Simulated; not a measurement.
## Run report: CuW4O12, nudged elastic band (part 3 of 3)

Continued. System: CuW4O12 (defect cell, 17 atoms in the cell). Method: DFT PBE, scalar-relativistic, plane waves, PAW, no spin polarisation; cutoff 420 eV, 3×3×3 k-mesh, Gaussian smearing of 0.02 eV. The structure derives from a Materials Project entry. It belongs to a series of runs on one base structure; here: climbing-image band for the jump of Cu by 3.83 A.

Geometry of the input (Å; fractional positions):
```
-3.8261  3.8261  3.8261
3.8261  -3.8261  3.8261
3.8261  3.8261  -3.8261
W  -0.0116  0.4913  0.4715
W  0.5198  0.0169  0.5285
W  0.4801  0.5086  -0.0029
W  0.0116  -0.0170  0.0029
O  0.2143  0.7520  0.4663
O  0.7857  0.2480  0.5337
O  0.7857  0.7520  0.0376
O  0.2143  0.2480  -0.0376
O  0.2957  0.4953  0.6993
O  0.7044  -0.0964  0.6996
O  0.7040  0.5047  0.3004
O  0.2960  0.0964  0.3007
O  0.0450  0.7521  0.7910
O  0.5389  0.2479  0.7929
O  0.4611  0.7540  0.2090
O  -0.0450  0.2460  0.2071
Cu 0.5000  0.5000  0.5000
```

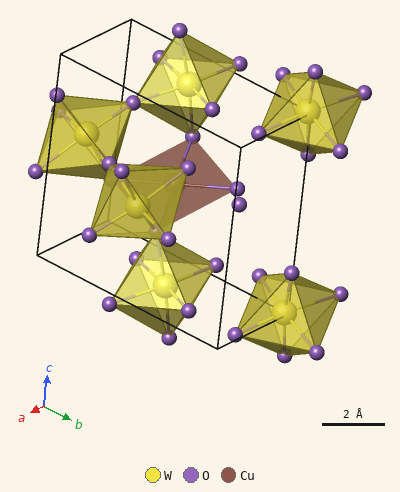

*The input geometry (polyhedral view of the cell of the calculation, seen slightly off an axis; polyhedra are completed across the faces of the cell). An atom can appear more than once, as a periodic image.*

### Output, continued
```
  k-point 1: bands = ["-103.1735", "-67.3196", "-67.3195", "-67.3031", "-67.3030", "-60.7355", "-60.5971", "-60.4366", "-31.7027", "-31.7002", "-31.6564", "-31.6491", "-31.6006", "-31.5955", "-31.5636", "-31.5562", "-31.5462", "-31.5334", "-31.5156", "-31.5002", "-11.2179", "-10.8190", "-10.7598", "-10.5824", "-10.2824", "-10.1341", "-10.0752", "-9.9785", "-9.5664", "-9.5475", "-9.4843", "-9.4567", "0.3811", "0.4116", "0.9915", "1.0224", "1.3459", "1.4659", "1.4800", "2.0476", "2.2532", "2.3917", "2.6992", "2.9035", "2.9848", "3.1011", "3.1516", "3.3106", "3.3656", "3.7197", "3.7802", "3.9831", "4.0635", "4.2495", "4.6692", "4.7650", "4.8623", "5.0183", "5.1688", "5.3968", "5.4546", "5.5361", "5.8922", "5.9652", "5.9836", "6.1821", "6.4726", "6.7101", "6.7559", "6.9345", "7.0251", "7.4013", "8.4038", "9.3085", "9.3734", "9.6639", "10.5721", "10.6664", "10.8492", "11.0227", "11.0835", "11.4889", "11.5645", "11.6661", "12.1509", "13.0805", "13.4594", "13.8942", "14.2880", "14.6514", "14.9544"]
  k-point 2: bands = ["-103.1735", "-67.3196", "-67.3195", "-67.3031", "-67.3030", "-60.7355", "-60.5971", "-60.4366", "-31.6925", "-31.6849", "-31.6708", "-31.6581", "-31.6114", "-31.6081", "-31.5549", "-31.5467", "-31.5434", "-31.5331", "-31.5154", "-31.5002", "-11.3120", "-11.0782", "-10.4722", "-10.4605", "-10.2528", "-10.1082", "-9.8661", "-9.7774", "-9.7625", "-9.7253", "-9.5522", "-9.5413", "0.1119", "0.2062", "1.1587", "1.2844", "1.3744", "1.4758", "1.5236", "1.9751", "2.3309", "2.3452", "2.7877", "2.9277", "2.9673", "3.2234", "3.3515", "3.4335", "3.5210", "3.6941", "3.7596", "3.8713", "4.0702", "4.2354", "4.4729", "4.6648", "4.7076", "4.8078", "5.1743", "5.2488", "5.3576", "5.8352", "5.8739", "5.9562", "6.0708", "6.1483", "6.5486", "6.6204", "6.7989", "6.9337", "7.0130", "7.4231", "8.2714", "9.1551", "9.3794", "9.8415", "10.5159", "10.6302", "10.8906", "11.1233", "11.2403", "11.4164", "11.6918", "11.8092", "12.0580", "12.9278", "13.4478", "13.7428", "14.3264", "14.6098", "15.1876"]
  k-point 13: bands = ["-103.1735", "-67.3196", "-67.3195", "-67.3031", "-67.3030", "-60.7355", "-60.5971", "-60.4366", "-31.7071", "-31.6972", "-31.6620", "-31.6532", "-31.6093", "-31.5972", "-31.5536", "-31.5502", "-31.5427", "-31.5309", "-31.5149", "-31.5007", "-11.3273", "-11.0926", "-10.8405", "-10.6213", "-10.1547", "-10.1222", "-9.8177", "-9.6882", "-9.5916", "-9.5477", "-9.5039", "-9.4277", "0.1251", "0.1869", "0.4073", "0.4194", "1.0790", "1.3950", "1.5438", "2.0207", "2.1160", "2.7450", "2.8999", "3.0775", "3.3258", "3.3832", "3.4232", "3.4378", "3.7956", "3.9522", "3.9763", "4.2404", "4.3192", "4.3577", "4.3792", "4.5877", "5.0113", "5.0280", "5.2459", "5.4215", "5.5187", "5.5888", "5.6962", "5.8454", "5.9048", "6.1338", "6.4672", "6.4710", "6.6726", "7.0091", "7.0500", "7.5306", "8.3038", "8.9191", "9.2167", "9.3990", "10.5682", "10.7995", "10.9157", "11.0203", "11.3363", "11.3810", "11.9770", "12.0134", "12.1819", "13.1519", "13.3011", "13.3157", "13.5393", "14.3146", "15.3341"]
this run last wrote the band of iteration 29 to [file]
--- NEB band (5 images, 29 band iterations, 805 SCF iterations) ---
  forward barrier  = 0.640952 eV
  backward barrier = 0.640952 eV
  lagrangian_above_aufbau_ev (what the smearing adds, to first order; not taken off the barriers): saddle image -0.001009 eV, end points -0.000862 and -0.000862 eV
  climbing image's point = of an order that was not read
  energies are F+E_penalty+E_count in eV, relative to image 0
  image     s (Å)  Δ vs image 0  max|band force component| (eV/Å)
      0    0.0000      0.000000                                 —
      1    1.0477      0.306419                          4.252e-3
  *   2    2.0954      0.640952                          3.776e-3
      3    3.3588      0.255260                          4.664e-2
      4    4.6240     -0.000000                                 —
  climbing-image geometry (image 2):
  cell:  # Å, volume = 224.0472 Å³
    - [-3.8261309315, 3.8261309315, 3.8261309315]
    - [3.8261309315, -3.8261309315, 3.8261309315]
    - [3.8261309315, 3.8261309315, -3.8261309315]
  atoms:
    - { symbol: W, position: [0.0181497742965917, 0.5088154726127724, 0.4833140354523783] }
    - { symbol: W, position: [0.5318624927385401, 0.024334561542691466, 0.5305672122953483] }
    - { symbol: W, position: [0.46813161485130683, 0.49869892845656805, -0.007523557224122079] }
    - { symbol: W, position: [-0.01814316492475937, -0.03483114881884492, -0.009333027841668175] }
    - { symbol: O, position: [0.23403978575356105, 0.7399200620687372, 0.4623361374159307] }
    - { symbol: O, position: [0.7982610351608865, 0.26510431187397865, 0.5578622217133815] }
    - { symbol: O, position: [0.7659576304594496, 0.728298819636943, 0.005876116266531083] }
    - { symbol: O, position: [0.201734382891776, 0.25961152745120436, -0.03316836019658116] }
    - { symbol: O, position: [0.28253873589900336, 0.5199216255805819, 0.7316178671672826] }
    - { symbol: O, position: [0.7174674086758361, -0.0509166759332106, 0.7373816626513262] }
    - { symbol: O, position: [0.7401270951660808, 0.5096182767519262, 0.2641302381411275] }
    - { symbol: O, position: [0.25987185736554297, 0.024014646741386318, 0.26948245338462695] }
    - { symbol: O, position: [0.026685329336397855, 0.7607040605837238, 0.7603742619035876] }
    - { symbol: O, position: [0.5003134530269502, 0.23817318308531737, 0.7669548974420433] }
    - { symbol: O, position: [0.4996841087544556, 0.7666400514239524, 0.23785616806197288] }
    - { symbol: O, position: [-0.0266796998721101, 0.23369863982583147, 0.23402101994930496] }
    - { symbol: Cu, position: [0.5000490194204905, 0.2581597701164404, 0.2581962855175289] }
```

### The last band as extended XYZ (Å, eV, eV/Å)
```
17
Lattice="-3.8261 3.8261 3.8261 3.8261 -3.8261 3.8261 3.8261 3.8261 -3.8261" Properties=species:S:1:pos:R:3:forces:R:3 image=0 energy=-54977.42587
W     3.7282   -0.1203    0.0316   -0.0077  -0.0013   0.0014
W     0.0980    3.9465    0.0316    0.0021   0.0047   0.0043
W     0.0980   -0.1203    3.7943    0.0018  -0.0046   0.0009
W    -0.0981    0.1204   -0.0317    0.0021   0.0017  -0.0044
O     3.8411   -0.2729    1.9131    0.0002   0.0001  -0.0008
O    -0.0150    4.0991    1.9131    0.0005  -0.0007  -0.0013
O     0.0149    0.2730    5.7392   -0.0003  -0.0003   0.0022
O    -0.0150   -0.2729    1.9132    0.0000   0.0006  -0.0015
O     3.4393    1.9118    0.3507    0.0000   0.0014  -0.0001
O    -0.3869    5.7406   -0.3506    0.0002  -0.0027   0.0003
O     0.3867    1.9118    3.4755    0.0010   0.0005  -0.0004
O     0.3867    1.9144    0.3507    0.0003  -0.0006   0.0002
O     5.7317    0.3208    0.0234   -0.0006   0.0005   0.0007
O     1.9205    4.1470   -0.0233   -0.0031  -0.0002  -0.0008
O     1.9204   -0.3208    3.8495   -0.0001   0.0003   0.0003
O     1.9056   -0.3208   -0.0233    0.0036   0.0005  -0.0004
Cu    1.9131    1.9130    1.9132    0.0002   0.0002  -0.0005
17
Lattice="-3.8261 3.8261 3.8261 3.8261 -3.8261 3.8261 3.8261 3.8261 -3.8261" Properties=species:S:1:pos:R:3:forces:R:3 image=1 energy=-54977.11945
W     3.7465   -0.0398    0.1315   -0.0148  -0.0027  -0.0191
W     0.0549    3.9426    0.0910   -0.0368  -0.0139  -0.0058
W     0.0549   -0.1164    3.7352   -0.0364   0.0142   0.0057
W    -0.0796    0.0398   -0.1315   -0.0146   0.0032   0.0196
O     3.7839   -0.2106    1.9447    0.0093  -0.0197  -0.0045
O     0.0102    4.0991    1.9322   -0.0614  -0.0329   0.0018
O    -0.0422    0.2106    5.7076    0.0093   0.0195   0.0046
O     0.0102   -0.2730    1.8940   -0.0615   0.0329  -0.0017
O     3.6634    1.8951    0.2617   -0.0430   0.0000  -0.0038
O    -0.1628    5.7572   -0.2617   -0.0431   0.0010   0.0036
O     0.1661    1.9033    3.6233   -0.0078   0.0041  -0.0652
O     0.1661    1.9229    0.2028   -0.0080  -0.0056   0.0649
O     5.7214    0.1406    0.0329   -0.0218   0.0167  -0.0306
O     1.9248    3.9705   -0.0370   -0.0292   0.0139   0.0310
O     1.9249   -0.1443    3.8631   -0.0305  -0.0140  -0.0311
O     1.8953   -0.1406   -0.0328   -0.0231  -0.0167   0.0304
Cu    1.0748    1.9133    1.9131    0.4131  -0.0002   0.0001
17
Lattice="-3.8261 3.8261 3.8261 3.8261 -3.8261 3.8261 3.8261 3.8261 -3.8261" Properties=species:S:1:pos:R:3:forces:R:3 image=2 energy=-54976.78492
W     3.7266   -0.0281    0.1670    0.0038  -0.0005  -0.0025
W     0.0882    3.9719    0.0981   -0.0027   0.0017   0.0019
W     0.0882   -0.1457    3.7280   -0.0035  -0.0023  -0.0010
W    -0.0996    0.0281   -0.1670    0.0036   0.0012   0.0014
O     3.7045   -0.1666    1.9575    0.0007  -0.0002   0.0024
O     0.0945    4.1744    1.9341    0.0000  -0.0002  -0.0019
O    -0.1216    0.1666    5.6947    0.0006   0.0002  -0.0010
O     0.0945   -0.3484    1.8921    0.0000   0.0000   0.0007
O     3.7075    1.8910    0.2711    0.0002   0.0022   0.0003
O    -0.1186    5.7613   -0.2710    0.0002  -0.0025  -0.0003
O     0.1286    1.8926    3.7711    0.0003  -0.0001   0.0000
O     0.1287    1.9335    0.0551    0.0002   0.0002   0.0001
O     5.7177    0.1008    0.1034   -0.0021  -0.0004  -0.0003
O     1.9315    3.9375   -0.1089    0.0010  -0.0003   0.0004
O     1.9315   -0.1113    3.9351    0.0025   0.0005  -0.0003
O     1.8916   -0.1008   -0.1033   -0.0027   0.0003   0.0003
Cu    0.0624    1.9134    1.9131   -0.0021   0.0002  -0.0001
17
Lattice="-3.8261 3.8261 3.8261 3.8261 -3.8261 3.8261 3.8261 3.8261 -3.8261" Properties=species:S:1:pos:R:3:forces:R:3 image=3 energy=-54977.17061
W     3.7995   -0.0230    0.1411    0.0565  -0.0011  -0.0007
W     0.0847    3.9080    0.1112    0.0114  -0.0225   0.0303
W     0.0845   -0.0822    3.7146    0.0175   0.0190  -0.0031
W    -0.0269    0.0224   -0.1412    0.0637   0.0142  -0.0213
O     3.6214   -0.1887    1.9415   -0.0127  -0.0064  -0.0088
O     0.2394    4.0526    1.9317    0.0118  -0.0052  -0.0152
O    -0.2051    0.1889    5.7103   -0.0126   0.0054   0.0378
O     0.2391   -0.2261    1.8953    0.0148   0.0014  -0.0217
O     3.7061    1.9040    0.1967    0.0023  -0.0241   0.0025
O    -0.1203    5.7487   -0.1973    0.0045   0.0021   0.0014
O     0.1044    1.9080    3.6103    0.0011   0.0162  -0.0216
O     0.1040    1.9181    0.2150    0.0032  -0.0025   0.0241
O     5.7322    0.1175    0.2448    0.0000   0.0006   0.0141
O     1.9253    3.9518   -0.2516   -0.0203   0.0044  -0.0187
O     1.9245   -0.1259    4.0785    0.0142  -0.0001   0.0171
O     1.9057   -0.1172   -0.2436    0.0040  -0.0029  -0.0153
Cu   -1.1191    1.9128    1.9128   -0.1593   0.0013  -0.0009
17
Lattice="-3.8261 3.8261 3.8261 3.8261 -3.8261 3.8261 3.8261 3.8261 -3.8261" Properties=species:S:1:pos:R:3:forces:R:3 image=4 energy=-54977.42587
W     3.7058    0.0980    0.0316   -0.0047   0.0021   0.0043
W     0.1203    3.7282    0.0316    0.0013  -0.0077   0.0014
W     0.1203    0.0980    3.7943    0.0046   0.0018   0.0009
W    -0.1204   -0.0981   -0.0317   -0.0017   0.0021  -0.0044
O     3.5532   -0.0150    1.9131    0.0007   0.0005  -0.0013
O     0.2729    3.8411    1.9131   -0.0001   0.0002  -0.0008
O    -0.2730    0.0149    5.7392    0.0003  -0.0003   0.0022
O     0.2729   -0.0150    1.9132   -0.0006   0.0000  -0.0015
O     3.5052    1.9205   -0.0233    0.0002  -0.0031  -0.0008
O    -0.3208    5.7317    0.0234   -0.0005  -0.0006   0.0007
O     0.3208    1.9204    3.8495   -0.0003  -0.0001   0.0003
O     0.3208    1.9056   -0.0233   -0.0005   0.0036  -0.0004
O     5.7379    0.3867    0.3507    0.0006   0.0003   0.0002
O     1.9143    4.2129   -0.3506   -0.0005   0.0010  -0.0004
O     1.9143   -0.3868    4.1768   -0.0014   0.0000  -0.0001
O     1.9117   -0.3869   -0.3506    0.0027   0.0002   0.0003
Cu   -1.9130    1.9131    1.9132   -0.0002   0.0002  -0.0005
```

### Summary

| quantity | value |
| --- | --- |
| outcome | converged |
| highest image above the start | 0.641 eV |
| highest image above the end | 0.641 eV |
| electrons treated | 147 |
| wall time | 12 min (CPU time 36 min) |
| peak memory | 1.5 GiB |

The run has no spin polarisation, so a magnetic state may lie lower. Spin–orbit coupling is left out, which matters for W. The order of the saddle point was not checked.
